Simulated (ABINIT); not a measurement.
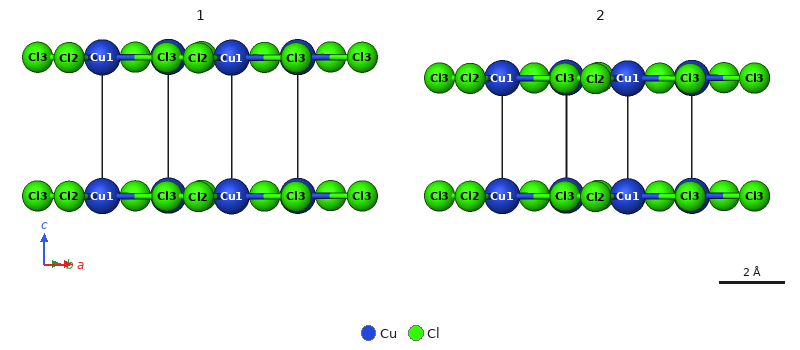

Two geometries of a crystal of CuCl$_{2}$ (set up in P4/mmm), drawn at one scale. One is the start of a relaxation, the other its converged end. The picture is a ball-and-stick view of the cell of the calculation, seen from a free direction.

Computed with ABINIT, Kohn-Sham DFT of a periodic cell, LDA, PseudoDojo NC SR LDA v0.4.1 standard. Settings: plane-wave cutoff 1252 eV; k-point mesh 4 × 4 × 4; occupations fermi-dirac; smearing width 0.05 eV; no spin polarisation.

Q: Which geometry has the lower energy?

A: Structure 2 is the relaxed one. The run lets cell and atoms move. After 12 geometry steps the energy has fallen by 41.9 meV per atom. All forces vanish by symmetry, so only the cell relaxes. Pressure: −3.56 GPa at the start and 0.00 GPa at the end. No atom moves by more than 0.005 Å relative to the cell. The volume changes by −20.0 %, with a = b 4.521 → 4.385 Å (−3.0 %), c 4.318 → 3.671 Å (−15.0 %). Near-neighbour distances that change, for instance: Cu1–Cl2 2.260 → 2.193 Å. The space group stays P4/mmm (No. 123).

Limits of the set-up: an element that often carries a moment was run without spin polarisation; without a dispersion correction the spacing of layers or molecules that only dispersion holds together is unreliable.

Timing: the LDA cell relaxation behind this (3 atoms in its input) took 9 min (wall time) on 4 MPI ranks of Arm Neoverse V2. The command was `mpirun --bind-to none -np 4 abinit run.abi > log 2>&1`. The host was shared with other jobs, which can slow a run.
